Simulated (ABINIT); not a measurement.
Electronic-structure run, with input and output: Bi (part 3 of 3)

Continued. System: Bi (1 atom in the cell). Method: Kohn-Sham DFT of a periodic cell, AM05, JTH PAW PBE v2.0, no spin polarisation (ABINIT 10.8.3); cutoff 408.17 eV, 9×9×9 k-mesh, fermi-dirac of 0.05 eV. The structure derives from a Materials Project entry.

Geometry of the input (Å; fractional positions):
```
-1.9814  1.9814  1.9814
1.9814  -1.9814  1.9814
1.9814  1.9814  -1.9814
Bi 0.0000  0.0000  0.0000
```

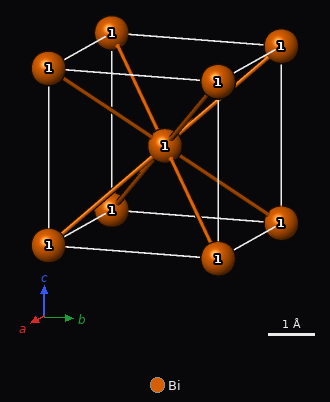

**Figure 1.** The input geometry (ball-and-stick view of the cell 2 times as large as that of the calculation, set on its symmetry axes, seen slightly off an axis; atoms are numbered from 1 in the order of the input).

**The program's output, continued**
```
  2.83E-13  7.63E-13  8.00E-13  6.25E-13  8.36E-13  9.39E-13  1.94E-13  9.20E-13
  8.34E-13  4.26E-13  6.88E-13  7.58E-13  9.23E-13  9.21E-13  5.90E-13  2.85E-08
 -5.5727E-01 -5.5727E-01 -5.5437E-01 -5.5437E-01 -5.5426E-01 -8.5997E-02
  1.6104E-01  2.3242E-01  2.3242E-01  7.9336E-01  7.9336E-01  8.0412E-01
  8.5922E-01  8.6076E-01  8.6076E-01  9.2997E-01
 Non-SCF case, kpt   28 (  0.25000  0.25000  0.25000), residuals and eigenvalues=
  6.05E-13  4.77E-13  2.43E-13  8.41E-13  8.80E-13  4.99E-13  6.43E-13  3.88E-13
  2.10E-13  9.48E-13  4.55E-13  5.40E-13  6.89E-13  8.53E-13  3.27E-12  2.53E-12
 -5.5617E-01 -5.5617E-01 -5.5617E-01 -5.5429E-01 -5.5429E-01 -8.0619E-02
  1.9973E-01  1.9973E-01  1.9973E-01  8.3550E-01  8.3550E-01  8.3550E-01
  9.0690E-01  9.0690E-01  9.0690E-01  9.0938E-01
 Non-SCF case, kpt   29 (  0.28571  0.14286  0.28571), residuals and eigenvalues=
  4.31E-13  7.83E-13  5.25E-13  3.29E-13  7.98E-13  8.80E-13  8.32E-13  7.50E-13
  5.36E-13  8.79E-13  4.76E-13  4.66E-13  7.29E-13  9.01E-13  4.44E-13  4.26E-04
 -5.5809E-01 -5.5537E-01 -5.5537E-01 -5.5425E-01 -5.5425E-01 -8.2434E-02
  1.7747E-01  1.7747E-01  2.6662E-01  7.4154E-01  7.9581E-01  7.9581E-01
  8.8323E-01  8.8323E-01  8.8503E-01  9.6444E-01
 Non-SCF case, kpt   30 (  0.32143  0.03571  0.32143), residuals and eigenvalues=
  7.48E-13  3.66E-13  3.75E-13  3.09E-13  1.57E-13  6.90E-13  3.12E-13  3.61E-13
  2.96E-13  9.64E-13  4.74E-13  4.57E-13  4.77E-13  4.14E-13  6.28E-13  3.75E-05
 -5.5904E-01 -5.5546E-01 -5.5546E-01 -5.5365E-01 -5.5365E-01 -8.2877E-02
  1.6618E-01  1.6618E-01  3.4638E-01  6.3321E-01  7.0813E-01  7.0813E-01
  8.7365E-01  8.7993E-01  8.7993E-01  1.0364E+00
 Non-SCF case, kpt   31 (  0.35714 -0.07143  0.35714), residuals and eigenvalues=
  2.66E-13  6.91E-13  3.02E-13  2.84E-13  8.50E-13  1.31E-13  6.12E-13  3.49E-13
  2.51E-13  2.45E-13  4.41E-13  6.21E-13  8.22E-13  6.91E-13  6.58E-13  3.18E-06
 -5.5853E-01 -5.5615E-01 -5.5615E-01 -5.5293E-01 -5.5293E-01 -7.7889E-02
  1.6581E-01  1.6581E-01  4.0330E-01  5.6829E-01  6.2254E-01  6.2254E-01
  8.6861E-01  8.8300E-01  8.8300E-01  1.0938E+00
 Non-SCF case, kpt   32 (  0.39286 -0.17857  0.39286), residuals and eigenvalues=
  4.94E-13  3.97E-13  1.11E-13  4.11E-13  9.13E-13  1.73E-13  2.97E-13  8.22E-13
  9.25E-14  8.02E-13  2.31E-13  3.33E-13  6.04E-13  6.39E-13  8.56E-13  5.07E-07
 -5.5717E-01 -5.5717E-01 -5.5678E-01 -5.5240E-01 -5.5240E-01 -6.6334E-02
  1.7536E-01  1.7536E-01  3.6488E-01  5.4537E-01  5.4537E-01  6.2073E-01
  8.6904E-01  8.9367E-01  8.9367E-01  1.1212E+00
 Non-SCF case, kpt   33 (  0.42857 -0.28571  0.42857), residuals and eigenvalues=
  3.94E-13  6.29E-13  3.92E-13  2.51E-13  8.81E-13  9.22E-13  5.94E-13  1.95E-13
  6.71E-13  4.83E-13  1.35E-13  7.49E-13  4.84E-13  5.71E-13  7.63E-13  5.97E-06
 -5.5824E-01 -5.5824E-01 -5.5445E-01 -5.5201E-01 -5.5201E-01 -4.9311E-02
  1.9230E-01  1.9230E-01  2.9507E-01  4.8014E-01  4.8014E-01  7.2755E-01
  8.7404E-01  9.1109E-01  9.1109E-01  1.1064E+00
 Non-SCF case, kpt   34 (  0.46429 -0.39286  0.46429), residuals and eigenvalues=
  5.82E-13  6.23E-13  3.25E-13  7.28E-13  7.27E-13  6.88E-13  4.98E-13  3.01E-13
  5.13E-13  4.77E-13  5.12E-13  9.63E-13  9.40E-13  1.38E-13  4.35E-13  9.90E-07
 -5.5906E-01 -5.5906E-01 -5.5249E-01 -5.5179E-01 -5.5179E-01 -3.1571E-02
  2.1080E-01  2.1080E-01  2.4072E-01  4.3274E-01  4.3274E-01  8.3451E-01
  8.8961E-01  9.3067E-01  9.3067E-01  1.0779E+00
 Non-SCF case, kpt   35 (  0.50000 -0.50000  0.50000), residuals and eigenvalues=
  5.58E-13  9.51E-13  7.55E-13  2.12E-13  1.93E-13  3.97E-13  3.53E-13  9.34E-13
  7.04E-13  4.29E-13  8.04E-13  5.14E-13  4.88E-13  7.48E-14  6.13E-13  1.45E-10
 -5.5935E-01 -5.5935E-01 -5.5169E-01 -5.5169E-01 -5.5169E-01 -2.3247E-02
  2.1967E-01  2.1967E-01  2.1967E-01  4.1426E-01  4.1426E-01  8.6468E-01
  9.4067E-01  9.4067E-01  9.4067E-01  1.0637E+00

--- !ResultsGS
iteration_state: {dtset: 2, }
comment   : Summary of ground state results
lattice_vectors:
- [ -3.7443610,   3.7443610,   3.7443610, ]
- [  3.7443610,  -3.7443610,   3.7443610, ]
- [  3.7443610,   3.7443610,  -3.7443610, ]
lattice_lengths: [   6.48542,    6.48542,    6.48542, ]
lattice_angles: [109.471, 109.471, 109.471, ] # degrees, (23, 13, 12)
lattice_volume:   2.0998736E+02
convergence: {deltae:  0.000E+00, res2:  0.000E+00, residm:  9.965E-13, diffor:  0.000E+00, }
etotal    :  -7.21903639E+01
entropy   :   0.00000000E+00
fermie    :   2.85840326E-01
cartesian_stress_tensor: null
pressure_GPa: null
xred      :
- [  0.0000E+00,   0.0000E+00,   0.0000E+00, Bi]
cartesian_forces: null
force_length_stats: {min: null, max: null, mean: null, }
...

 Integrated electronic density in atomic spheres:
 ------------------------------------------------
 Atom  Sphere_radius  Integrated_density
    1        2.41231         12.14485924

================================================================================

 ----iterations are completed or convergence reached----

 Mean square residual over all n,k,spin=   55.567E-14; max=  99.646E-14
 reduced coordinates (array xred) for    1 atoms
       0.000000000000      0.000000000000      0.000000000000

 cartesian coordinates (angstrom) at end:
    1      0.00000000000000     0.00000000000000     0.00000000000000
 length scales=  1.000000000000  1.000000000000  1.000000000000 bohr
              =  0.529177210544  0.529177210544  0.529177210544 angstroms
 Eigenvalues (   eV  ) for nkpt=  35  k points:
 kpt#   1, nband= 16, wtk=  1.00000, kpt=  0.0000  0.0000  0.0000 (reduced coord)
 -15.20674  -15.20674  -15.20674  -15.08005  -15.08005   -5.77183   12.89654   12.89654
  12.89654   16.75147   18.31953   18.31953   18.31953   19.49101   19.49101   19.49101
 kpt#   2, nband= 16, wtk=  1.00000, kpt=  0.0625 -0.0625  0.0625 (reduced coord)
 -15.19992  -15.19992  -15.19925  -15.08446  -15.07961   -5.62944   11.73326   12.44323
  12.44323   17.18807   17.81105   17.83075   17.83075   19.56514   20.80924   20.80952
 kpt#   3, nband= 16, wtk=  1.00000, kpt=  0.1250 -0.1250  0.1250 (reduced coord)
 -15.18345  -15.18345  -15.17829  -15.09925  -15.07957   -5.20703    9.85515   11.30588
  11.30588   15.64098   17.86462   17.86462   19.06512   19.79102   22.84010   23.02701
 kpt#   4, nband= 16, wtk=  1.00000, kpt=  0.1875 -0.1875  0.1875 (reduced coord)
 -15.15731  -15.15731  -15.14548  -15.12163  -15.08765   -4.52261    8.16418    9.93226
   9.93226   14.29109   18.54525   18.54525   19.94636   20.17753   23.06224   25.52343
 kpt#   5, nband= 16, wtk=  1.00000, kpt=  0.2500 -0.2500  0.2500 (reduced coord)
 -15.14926  -15.12201  -15.12201  -15.10890  -15.10852   -3.61952    6.84397    8.61951
   8.61951   13.19064   19.67608   19.67608   20.03245   20.73320   20.95224   28.07650
 kpt#   6, nband= 16, wtk=  1.00000, kpt=  0.3125 -0.3125  0.3125 (reduced coord)
 -15.17573  -15.14216  -15.08327  -15.08327  -15.07203   -2.58873    5.97459    7.50828
   7.50828   12.34396   17.01303   21.13753   21.13753   21.45573   22.03298   30.30555
 kpt#   7, nband= 16, wtk=  1.00000, kpt=  0.3750 -0.3750  0.3750 (reduced coord)
 -15.19957  -15.17947  -15.04744  -15.04744  -15.04104   -1.59876    5.62258    6.67166
   6.67166   11.74596   14.27551   22.30552   22.82877   22.82877   23.37155   31.15800
 kpt#   8, nband= 16, wtk=  1.00000, kpt=  0.4375 -0.4375  0.4375 (reduced coord)
 -15.21541  -15.20989  -15.02255  -15.02255  -15.02049   -0.88610    5.76545    6.15314
   6.15314   11.39038   12.15815   23.13250   24.57049   24.57049   24.79548   29.61120
 kpt#   9, nband= 16, wtk=  1.00000, kpt=  0.5000 -0.5000  0.5000 (reduced coord)
 -15.22066  -15.22066  -15.01220  -15.01220  -15.01220   -0.63257    5.97756    5.97756
   5.97756   11.27247   11.27247   23.52908   25.59686   25.59686   25.59686   28.94571
 kpt#  10, nband= 16, wtk=  1.00000, kpt=  0.4167 -0.4167  0.5000 (reduced coord)
 -15.21474  -15.21215  -15.02918  -15.02099  -15.01094   -0.84432    5.58311    6.13313
   6.30324   11.56726   11.89200   22.99168   24.01027   24.99328   25.77830   28.93985
 kpt#  11, nband= 16, wtk=  1.00000, kpt=  0.3333 -0.3333  0.5000 (reduced coord)
 -15.19857  -15.18648  -15.07117  -15.04280  -15.00726   -1.33915    4.75755    6.58614
   7.11693   12.46263   13.39398   21.23640   21.49129   25.01307   26.31394   28.92747
 kpt#  12, nband= 16, wtk=  1.00000, kpt=  0.2500 -0.2500  0.5000 (reduced coord)
 -15.17957  -15.15331  -15.13035  -15.06953  -15.00239   -1.88559    3.92096    7.29211
   8.16022   13.92719   15.35891   19.08632   19.20645   25.56092   27.16748   28.92047
 kpt#  13, nband= 16, wtk=  1.00000, kpt=  0.1667 -0.1667  0.5000 (reduced coord)
 -15.18787  -15.17177  -15.11973  -15.08656  -14.99746   -2.33749    3.25419    8.15839
   9.30782   15.46760   17.34943   17.37399   17.59608   26.32495   28.11309   28.86153
 kpt#  14, nband= 16, wtk=  1.00000, kpt=  0.0833 -0.0833  0.5000 (reduced coord)
 -15.22979  -15.17825  -15.09491  -15.08763  -14.99393   -2.62659    2.83209    8.98422
  10.49071   14.58168   15.92401   18.74342   19.95193   26.01761   26.36064   27.07827
 kpt#  15, nband= 16, wtk=  1.00000, kpt=  0.0000  0.0000  0.5000 (reduced coord)
 -15.24547  -15.18406  -15.08581  -15.08554  -14.99376   -2.72536    2.68807    9.36374
  11.22154   13.68716   15.34446   20.22612   21.54643   24.23814   24.62290   27.42669
 kpt#  16, nband= 16, wtk=  1.00000, kpt=  0.0000  0.0000  0.4167 (reduced coord)
 -15.24269  -15.18036  -15.08843  -15.08555  -15.00752   -3.10499    3.33688    9.52940
  11.32208   13.80823   15.43653   19.81048   21.18375   24.81852   25.22430   26.64847
 kpt#  17, nband= 16, wtk=  1.00000, kpt=  0.0000  0.0000  0.3333 (reduced coord)
 -15.23506  -15.17637  -15.09447  -15.08397  -15.04660   -3.88888    4.91888   10.01089
  11.60682   14.17828   15.71403   19.01875   20.52506   24.99099   25.65838   25.77878
 kpt#  18, nband= 16, wtk=  1.00000, kpt=  0.0000  0.0000  0.2500 (reduced coord)
 -15.22508  -15.17968  -15.10046  -15.09641  -15.08316   -4.66572    6.98987   10.75776
  12.01983   14.81828   16.18006   18.34593   19.87723   23.14208   23.47399   23.66857
 kpt#  19, nband= 16, wtk=  1.00000, kpt=  0.0000  0.0000  0.1667 (reduced coord)
 -15.21515  -15.18991  -15.15304  -15.09021  -15.08141   -5.27016    9.30687   11.66516
  12.45640   15.76090   16.83611   18.01907   19.15120   21.31528   21.40244   21.88833
 kpt#  20, nband= 16, wtk=  1.00000, kpt=  0.0000  0.0000  0.0833 (reduced coord)
 -15.20843  -15.20119  -15.19135  -15.08278  -15.07991   -5.64527   11.59695   12.51451
  12.78055   16.99147   17.66187   17.92368   18.11221   20.04396   20.10272   20.37824
 kpt#  21, nband= 16, wtk=  1.00000, kpt=  0.0000  0.0000  0.0000 (reduced coord)
 -15.20674  -15.20674  -15.20674  -15.08005  -15.08005   -5.77183   12.89654   12.89654
  12.89654   16.75147   18.31953   18.31953   18.31953   19.49101   19.49101   19.49101
 kpt#  22, nband= 16, wtk=  1.00000, kpt=  0.0357  0.0357  0.0357 (reduced coord)
 -15.20617  -15.20617  -15.18836  -15.08184  -15.08184   -5.63242   11.45978   12.63123
  12.63123   17.36030   17.36030   17.60292   18.46160   19.94815   19.94815   20.42870
 kpt#  23, nband= 16, wtk=  1.00000, kpt=  0.0714  0.0714  0.0714 (reduced coord)
 -15.20655  -15.20655  -15.14280  -15.08628  -15.08628   -5.22016    9.14908   11.70681
  11.70681   16.92379   16.92379   18.30019   18.88741   20.28086   20.28086   23.09505
 kpt#  24, nband= 16, wtk=  1.00000, kpt=  0.1071  0.1071  0.1071 (reduced coord)
 -15.20587  -15.20587  -15.09068  -15.08929  -15.08929   -4.56085    7.02727   10.30579
  10.30579   17.43605   17.43605   18.87248   19.59568   20.75795   20.75795   26.34419
 kpt#  25, nband= 16, wtk=  1.00000, kpt=  0.1429  0.1429  0.1429 (reduced coord)
 -15.20092  -15.20092  -15.08968  -15.08968  -15.05349   -3.72759    5.36372    8.82579
   8.82579   18.54235   18.54235   19.61054   20.58398   21.42999   21.42999   27.33723
 kpt#  26, nband= 16, wtk=  1.00000, kpt=  0.1786  0.1786  0.1786 (reduced coord)
 -15.18644  -15.18644  -15.08679  -15.08679  -15.05101   -2.89344    4.38768    7.46995
   7.46995   20.00078   20.00078   20.60833   21.84810   22.31434   22.31434   26.21381
 kpt#  27, nband= 16, wtk=  1.00000, kpt=  0.2143  0.2143  0.2143 (reduced coord)
 -15.16403  -15.16403  -15.08525  -15.08525  -15.08223   -2.34010    4.38210    6.32448
   6.32448   21.58844   21.58844   21.88116   23.38060   23.42242   23.42242   25.30586
 kpt#  28, nband= 16, wtk=  1.00000, kpt=  0.2500  0.2500  0.2500 (reduced coord)
 -15.13410  -15.13410  -15.13410  -15.08307  -15.08307   -2.19376    5.43486    5.43486
   5.43486   22.73501   22.73501   22.73501   24.67805   24.67805   24.67805   24.74557
 kpt#  29, nband= 16, wtk=  1.00000, kpt=  0.2857  0.1429  0.2857 (reduced coord)
 -15.18631  -15.11240  -15.11240  -15.08197  -15.08197   -2.24314    4.82911    4.82911
   7.25497   20.17837   21.65498   21.65498   24.03385   24.03385   24.08292   26.24388
 kpt#  30, nband= 16, wtk=  1.00000, kpt=  0.3214  0.0357  0.3214 (reduced coord)
 -15.21212  -15.11496  -15.11496  -15.06567  -15.06567   -2.25521    4.52207    4.52207
   9.42561   17.23051   19.26914   19.26914   23.77336   23.94418   23.94418   28.20278
 kpt#  31, nband= 16, wtk=  1.00000, kpt=  0.3571 -0.0714  0.3571 (reduced coord)
 -15.19826  -15.13373  -15.13373  -15.04596  -15.04596   -2.11946    4.51181    4.51181
  10.97440   15.46383   16.94009   16.94009   23.63614   24.02755   24.02755   29.76488
 kpt#  32, nband= 16, wtk=  1.00000, kpt=  0.3929 -0.1786  0.3929 (reduced coord)
 -15.16144  -15.16144  -15.15089  -15.03165  -15.03165   -1.80503    4.77172    4.77172
   9.92896   14.84037   14.84037   16.89096   23.64786   24.31801   24.31801   30.50913
 kpt#  33, nband= 16, wtk=  1.00000, kpt=  0.4286 -0.2857  0.4286 (reduced coord)
 -15.19038  -15.19038  -15.08730  -15.02105  -15.02105   -1.34182    5.23262    5.23262
   8.02918   13.06519   13.06519   19.79766   23.78396   24.79196   24.79196   30.10605
 kpt#  34, nband= 16, wtk=  1.00000, kpt=  0.4643 -0.3929  0.4643 (reduced coord)
 -15.21277  -15.21277  -15.03394  -15.01506  -15.01506   -0.85909    5.73610    5.73610
   6.55035   11.77540   11.77540   22.70813   24.20747   25.32471   25.32471   29.33106
 kpt#  35, nband= 16, wtk=  1.00000, kpt=  0.5000 -0.5000  0.5000 (reduced coord)
 -15.22066  -15.22066  -15.01220  -15.01220  -15.01220   -0.63257    5.97756    5.97756
   5.97756   11.27247   11.27247   23.52908   25.59686   25.59686   25.59686   28.94571

== END DATASET(S) ==============================================================
================================================================================

 -outvars: echo values of variables after computation  --------
            acell      1.0000000000E+00  1.0000000000E+00  1.0000000000E+00 Bohr
           etotal1    -7.2190363947E+01
            fcart1    -0.0000000000E+00 -0.0000000000E+00 -0.0000000000E+00
            rprim     -3.7443610401E+00  3.7443610401E+00  3.7443610401E+00
                       3.7443610401E+00 -3.7443610401E+00  3.7443610401E+00
                       3.7443610401E+00  3.7443610401E+00 -3.7443610401E+00
           strten1     1.1964363425E-04  1.1964363425E-04  1.1964363425E-04
                       0.0000000000E+00  0.0000000000E+00  0.0000000000E+00
 Calculation completed.
```

Command: `abinit run.abi > log 2>&1`.
